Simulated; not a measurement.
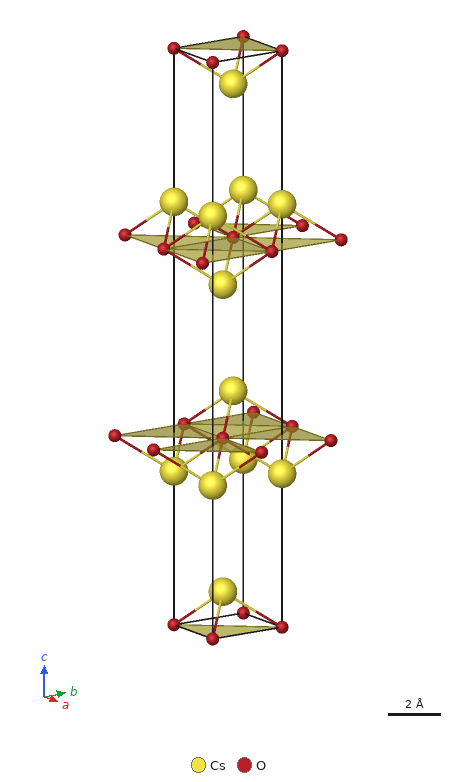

Fig. 1: The structure as given in the input (polyhedral view of the cell 3 times as large as that of the calculation, set on its symmetry axes, seen slightly off an axis; polyhedra are completed across the faces of the cell). An atom can appear more than once, as a periodic image.

Cs2O: single-point calculation

System: Cs2O (R-3m, 3 atoms in the cell).
Method: DFT, PBE, plane waves, PAW.

The structure derives from an entry of the Crystallography Open Database. The run did not end well.

Input file
```yaml
crystal:
  lattice:
    - [2.125635205103, 1.227236057882, 7.530905082897]
    - [-2.125635205103, 1.227236057882, 7.530905082897]
    - [0.0, -2.454472115713, 7.530905082905]
  atoms:
    - { symbol: Cs, position: [0.2662697745, 0.2662697745, 0.2662697745] }
    - { symbol: Cs, position: [0.7337302255, 0.7337302255, 0.7337302255] }
    - { symbol: O, position: [0.0, 0.0, 0.0] }
basis:
  ecutwfc: 420
  ecutrho_ratio: 4
kpoints:
  mp_grid: { grid: [10, 10, 10] }
hamiltonian:
  xc: pbe
scf:
  occupations: { method: gaussian, width: 0.05 }
  lower_state_search: full
output:
  forces: true
  stress: true
```

Command:
```bash
dft run input.yaml --threads 2 --pin off --max-ram 2662MiB --backend cpu --events-out ev --progress --plain --runs-dir out
```

Output
```
basis.fft_grid_basis auto: the FFT boxes are laid along the combinations [[1, 0, -1], [0, 1, -1], [0, 0, 1]] of the cell's own vectors, 4.251, 4.251 and 7.921 Å long. The dense box has 30×30×54 points. Along the cell's own vectors, as sized, it would have 54×54×54, 3.24 times as many. Of the 12 symmetry operations that the crystal satisfies within crystal.symmetry.tolerance (time reversal apart; of a slab, those that keep its plane) the dense box along the cell's own vectors carries 12, and the one as laid loses 8 of those. basis.fft_grid_basis: typed keeps the cell's own vectors: state it where this run's energies or levels are differenced outside the engine with another run's, or held beside a run that keeps those vectors.
the run goes by scf.lower_state_search full: where its kind and settings allow, a search for a lower-energy state can add stability tests and further SCF calculations, which can take many times as long as the SCF (see the manual's entry of the key); standard usually adds fewer, off none
Engine: dft, aarch64-unknown-linux-gnu
Pseudopotentials: kind: paw
Pseudopotential: Cs, paw, valence charge 9, recommended cutoff 420 eV (normal), Cs.paw
Pseudopotential: O, paw, valence charge 6, recommended cutoff 420 eV (normal), O.paw
Functional definition: PBE
  parameter kappa = 0.804
  parameter beta = 0.06672455060314922
  exchange = pbe_x(kappa = kappa, mu = beta*pi^2/3)
  correlation = pbe_c(beta = beta)
Crystal: 3 atoms, lattice volume = 117.873 Å³
Basis set: ecut = 420 eV, 2299 PW (Γ), FFT grids on a1−a3, a2−a3, a3, exchange–correlation on 60×60×108 points (8 copies of the dense FFT grid, shifted against one another)
Bands: 16, of which v1, the nominal top of the filled ones, is band 12 counted from 1 (11 counted from 0)
Symmetry: 12 space group operations
Space group: R-3m (ITA 166), of the structure as read, at distance tolerance 4.9e-5 Å
k-points: 116 of 1000
Non-local potential: Cs, projectors of the file, l = 0: 3, l = 1: 2, l = 2: 2, l = 3: 2
Non-local potential: O, projectors of the file, l = 0: 2, l = 1: 2, l = 2: 1
PAW form: soft (Blöchl's): semilocal exchange-correlation on the pseudo side does not see the compensation charge
PAW one-centre angular grid: Cs, 194 points (default); XC on 64 Gauss nodes
PAW one-centre angular grid: O, 110 points (default); XC on 64 Gauss nodes
Initial density: superposition of atomic densities (neutral atoms: chi_scale 0, normalization atom), corrected by the library's trained network
Initial wavefunctions: pseudopotential atomic-orbital guess
Functional: x = pbe(κ = 0.804, μ = 0.2195149727645171), c = pbe(β = 0.06672455060314922)
SCF iter   1: F=—  HF=-11909.434643 eV  |F-HF|=—  |Δ(HF+E_count)|=         —  Δρ=2.03e-3  dr2=7.68e-3  ethr=1.77e-3  ⟨swp⟩=7.5  Hψ=11507  notcnv=0
preconditioner: auto → Resta (q_TF=auto, 2.093 Å⁻¹)  ε∞=3.4  [insulator: Δε(μ)=0.515 eV  Ē_g=9.909 eV  σ=0.050 eV  W_gap=1.00  n_scr=22 (ndim 8)  ℏωp=15.3 eV  f_vac=0.175  D(μ)=0.00/eV (n_scr^D=0)  ε∞_Penn≈3.4]
SCF iter   2: F=—  HF=-11909.433630 eV  |F-HF|=—  |Δ(HF+E_count)|=   1.01e-3  Δρ=9.65e-4  dr2=1.16e-3  ethr=3.20e-5  ⟨swp⟩=2.0  Hψ=4015  notcnv=0
SCF iter   3: F=—  HF=-11909.434061 eV  |F-HF|=—  |Δ(HF+E_count)|=   4.31e-4  Δρ=6.49e-4  dr2=6.84e-4  ethr=4.83e-6  ⟨swp⟩=2.0  Hψ=2781  notcnv=0
SCF iter   4: F=—  HF=-11909.434362 eV  |F-HF|=—  |Δ(HF+E_count)|=   3.02e-4  Δρ=5.46e-4  dr2=5.69e-4  ethr=2.85e-6  ⟨swp⟩=2.0  Hψ=3010  notcnv=0
SCF iter   5: F=—  HF=-11909.434424 eV  |F-HF|=—  |Δ(HF+E_count)|=   6.17e-5  Δρ=1.39e-4  dr2=3.34e-5  ethr=2.37e-6  ⟨swp⟩=2.0  Hψ=2201  notcnv=0
SCF iter   6: F=—  HF=-11909.434442 eV  |F-HF|=—  |Δ(HF+E_count)|=   1.78e-5  Δρ=2.51e-5  dr2=1.31e-6  ethr=1.39e-7  ⟨swp⟩=2.0  Hψ=2967  notcnv=0
SCF iter   7: F=-11909.434442 eV  HF=-11909.434442 eV  |F-HF|=2.81e-8  |Δ(HF+E_count)|=   2.50e-7  Δρ=5.88e-6  dr2=7.71e-8  ethr=4.17e-10  ⟨swp⟩=4.1  Hψ=10361  notcnv=0
SCF 1 converged in 7 iterations: F = -11909.434442 eV  dr2 = 7.71e-8
  greatest PAW one-centre occupation: 0.928 electrons in one spin orbital (limit 2), on the Cs atom at site 1 (counted from 0), in its partial waves of l = 0
Symmetry: 1 space group operations
k-points: 504 of 1000 (time reversal used)
Initial density: read from a saved state, or passed on in memory by an earlier SCF of this step, an earlier step, the calling program or the single point that the run made first
iter 1 solved again at ethr=1.09e-5 eV; its pass at ethr=3.10e-3 eV (dr2=2.61e-3 eV) is discarded
SCF iter   1: F=—  HF=-11909.434439 eV  |F-HF|=—  |Δ(HF+E_count)|=         —  Δρ=8.62e-6  dr2=1.05e-7  ethr=1.09e-5  ⟨swp⟩=2.0  Hψ=64416  notcnv=0
eigensolver tolerance schedule: the retry pair's looser diagonalisation over-reported the residual by 24845.91 of it (diagonalisation noise at an unbounded share of the residual, at the tolerance the schedule requests for it); recorded, not acted on — ethr = c·dr2/N_el stays at c = 1.0e-1
preconditioner: auto → Resta (q_TF=auto, 2.093 Å⁻¹)  ε∞=3.4  [insulator: Δε(μ)=0.539 eV  Ē_g=9.903 eV  σ=0.050 eV  W_gap=1.00  n_scr=22 (ndim 8)  ℏωp=15.3 eV  f_vac=0.178  D(μ)=0.00/eV (n_scr^D=0)  ε∞_Penn≈3.4]
SCF iter   2: F=—  HF=-11909.434442 eV  |F-HF|=—  |Δ(HF+E_count)|=   2.72e-6  Δρ=1.25e-5  dr2=2.09e-7  ethr=4.38e-10  ⟨swp⟩=3.2  Hψ=18992  notcnv=0
SCF iter   3: F=-11909.434442 eV  HF=-11909.434442 eV  |F-HF|=2.45e-8  |Δ(HF+E_count)|=   1.79e-8  Δρ=3.02e-6  dr2=1.34e-8  ethr=4.17e-10  ⟨swp⟩=1.0  Hψ=22750  notcnv=0
SCF 2 converged in 3 iterations: F = -11909.434442 eV  dr2 = 1.34e-8
Step cancelled. What follows is not a result of the run: it is the report of the last solve that finished, which converged after 3 SCF iterations.
Free energy (F): -11909.434442 eV
Harris-Foulkes:  -11909.434442 eV  (|F-HF|=2.45e-8)
Internal energy: -11909.434442 eV  (E = F + TS)
E sigma→0 (E₀):  -11909.434442 eV
Fermi energy:    5.216928 eV
--- Per-component energies (eV) ---
  E_band       = -96.777263
  E_kinetic    = 460.354572
  E_local      = -1279.399542  (includes V_loc(G=0)·N_el)
  E_nonlocal   = 108.642461
  E_hartree    = 519.796046
  E_xc         = -424.412843
  E_vxc        = -349.809119  (∫ρ·V_xc dr)
  E_paw        = -10290.735559  (= ΣΔE_a)
  E_vpaw       = -76.159939  (= ΣTr[D̂ρ^β])
  E_aug_tail   = 0.002346  (compensation charges beyond the density's cutoff)
  E_ewald      = -1003.681923
  E_smearing   = -0.000000  (= −TS)
  E_closure    = -0.000000  (closes the sum)
  Σ components = -11909.434442   (vs F -11909.434442, Δ=0.00e0)
End of that report.
Error: SIGTERM received: cancelled by the caller after 2 completed passes of a stability check
```

What the run reported

| quantity | value |
| --- | --- |
| outcome | stopped at the time limit |
| space group (tolerance 0.01 Å) | R-3m (166) |
| hardware | 2 threads of Arm Neoverse V2, 24 GiB of memory available, shared host |
| wall time | 69 s (CPU time 2.3 min) |
| peak memory | 1.3 GiB |

What went wrong

Settings chosen away from the usual ones: scf.lower_state_search = "full". The run was cut off by its time limit, so the output is incomplete. Warnings of the run: cancelled by the caller after 2 completed passes of a stability check.
